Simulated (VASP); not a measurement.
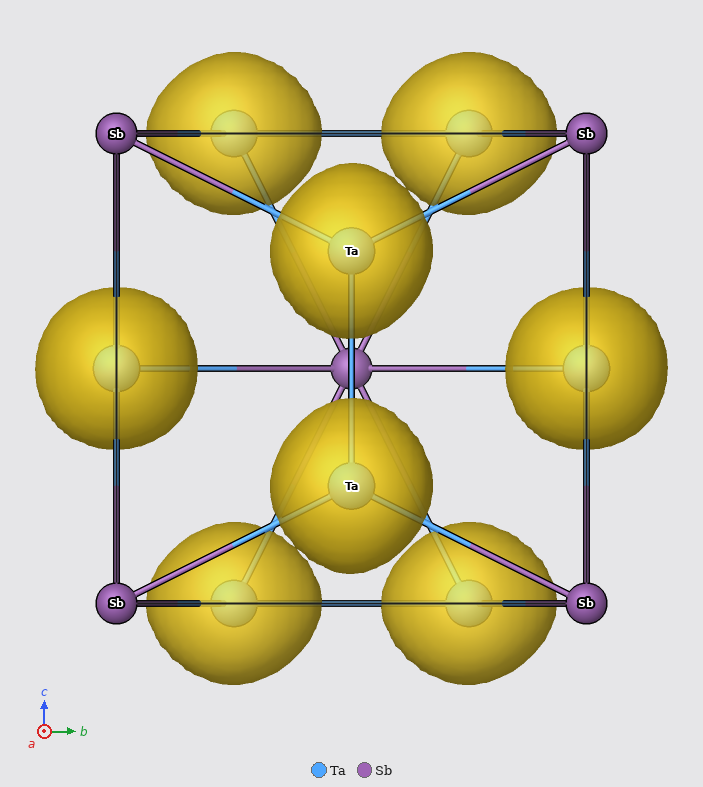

Figure 1: Ta$_{3}$Sb. Isosurface of the valence pseudo-density at 0.8 e/Å³ (yellow), seen along the a axis. Sticks mark near contacts.

Space group Pm-3n; computed pressure about 4 GPa in this cell.

Computed with Kohn-Sham DFT of a periodic cell, PBE, VASP PAW PBE potentials, recommended (VASP 6.6.1).

The density is the valence pseudo-density of a PAW calculation; it isn't the true density close to the nuclei.

How is the density connected at this value?

Answer. At this value the density breaks into separate islands; it holds about 50 % of the electrons treated as valence. It bridges none of the near contacts. It is pinched off along the shortest Ta–Ta (2.63 Å) and Ta–Sb (2.94 Å) contacts. On the grid the lowest density along these lines, outside the cores, is 0.48 e/Å³ (Ta–Ta, 2.63 Å) and 0.25 e/Å³ (Ta–Sb, 2.94 Å).

The PBE single point behind this (8 atoms in its input) took 69 s of wall time on one MPI rank of Intel Xeon Platinum 8488C (Sapphire Rapids). The command was `mpirun -np 1 vasp_std > vasp.out`. The host was shared with other jobs, which can slow a run.
